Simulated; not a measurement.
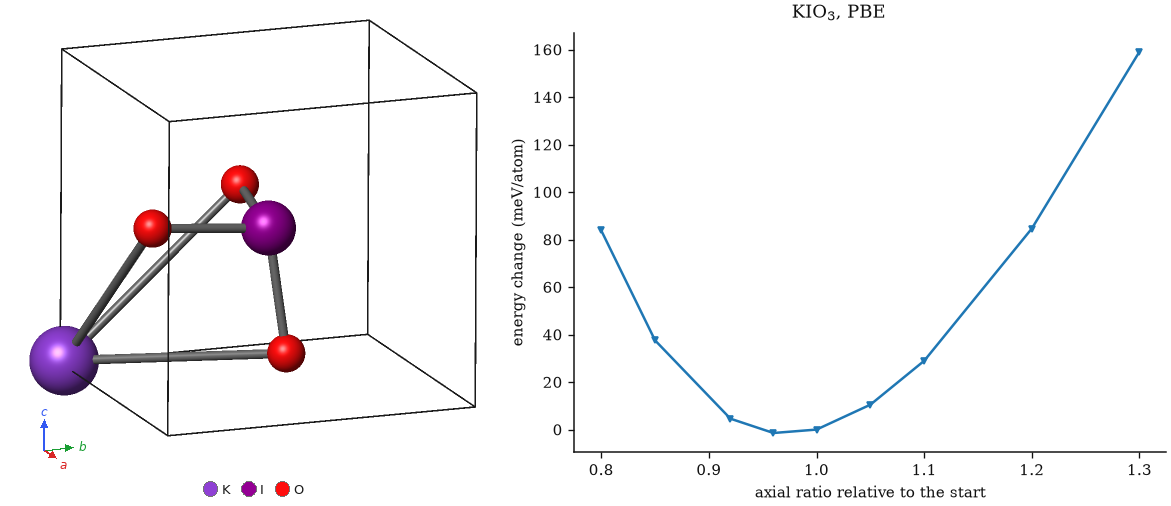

The plot gives the computed energy change against relative axial ratio for KIO₃, space group R3m (No. 160). The cell is drawn beside the plot.

Structure:
```
CELL_PARAMETERS angstrom
3.16980 1.83008 2.64140
-3.16980 1.83008 2.64140
0.00000 -3.66017 2.64140
ATOMIC_POSITIONS crystal
K 0.00930 0.00930 0.00930
I 0.50000 0.50000 0.50000
O 0.54420 0.10720 0.54420
O 0.54420 0.54420 0.10720
O 0.10720 0.54420 0.54420
```

Computed with an electronic-structure code: deformation of a crystal at fixed volume, lengths along the axis scaled against those across it, fractional coordinates fixed, by plane-wave density functional theory with PAW datasets, free energies less that of the undisturbed cell, pressure positive in compression; scalar-relativistic. Level: PBE, no spin polarisation.

wave cutoff 420 eV; k mesh 6×6×6; occupations Gaussian; smearing width 0.05 eV; k shift (0, 0, 0) (mesh steps); start as given; path axial; axis direction (0, 0, 1) (Cartesian unit vector).

From this curve and the settings, what does the calculation give for the pressure and gap on the k mesh at the same points?

The pressure rises from 0.1 GPa at relative axial ratio 0.80 to 11.4 GPa at 1.30. The gap on the k mesh stays open and runs from 2.755 eV at relative axial ratio 0.80 to 3.089 eV at 1.30.

| axial ratio relative to the start | pressure (GPa) | gap on the k mesh (eV) |
| --- | --- | --- |
| 0.80 | 0.1 | 2.755 |
| 0.85 | 1.6 | 3.037 |
| 0.92 | 3.6 | 3.052 |
| 0.96 | 4.7 | 3.036 |
| 1.00 | 5.8 | 3.023 |
| 1.05 | 7.0 | 3.013 |
| 1.10 | 8.1 | 3.012 |
| 1.20 | 10.0 | 3.035 |
| 1.30 | 11.4 | 3.089 |

Note: reference crystal is not relaxed; the atomic fractions, and in a volume scan the shape, are frozen while scaling, which makes layered, chain and framework solids too stiff.

Timing: 9 of the runs behind this (PBE single point; inputs of 5 atoms) needed 8.2 to 9 s of wall time each (median 8.6 s), on one thread (processor not recorded). The program was a development build.
